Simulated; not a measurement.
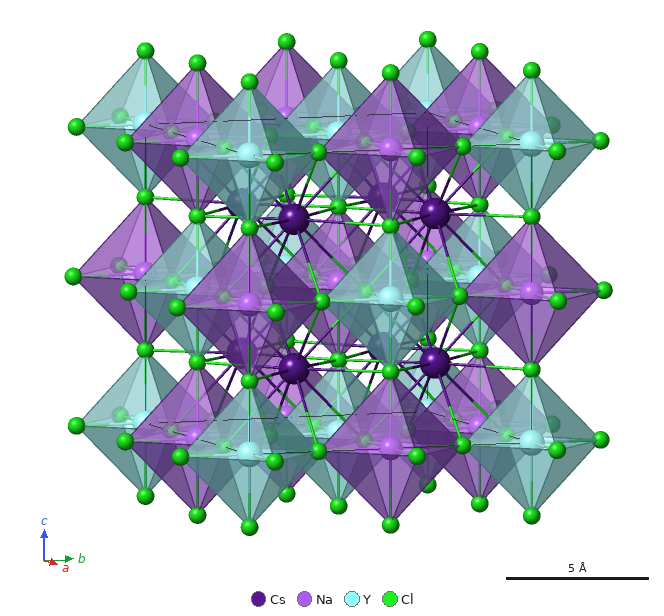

Structure drawing (polyhedral), viewed slightly off an axis. The lines enclose the conventional unit cell; boundary atoms appear with their images. Some neighbours outside the box are added.

Lattice parameters: a = 10.66 Å, b = 10.66 Å, c = 10.66 Å, α = 90.00°, β = 90.00°, γ = 90.00°.

Sticks mark Cl–Cs up to 4.50 Å, Cl–Na up to 3.43 Å, Cl–Y up to 3.28 Å (cut-off distances).

The composition is Cs2NaYCl6.

### What are the crystal system and the lattice centring?

Face-centred cubic.

### State the space group and its number.

Fm-3m (No. 225), with Cs on 8c, Na on 4b, Y on 4a and Cl on 24e.

### What are the polyhedra, and do they share corners, edges or faces?

The polyhedra are NaCl6 octahedra and YCl6 octahedra; they share corners.

The structure comes from a structure listed in the Materials Project. Earlier steps of the study may have refined or changed the cell and positions. It was run through an electronic-structure code as a DFT input.

Cost: the PBEsol phonon run behind this needed 1.7 min of wall time on 8 threads of Arm Neoverse V1, with a peak memory of 3 GiB. The host was shared with other jobs. The program was a development build.
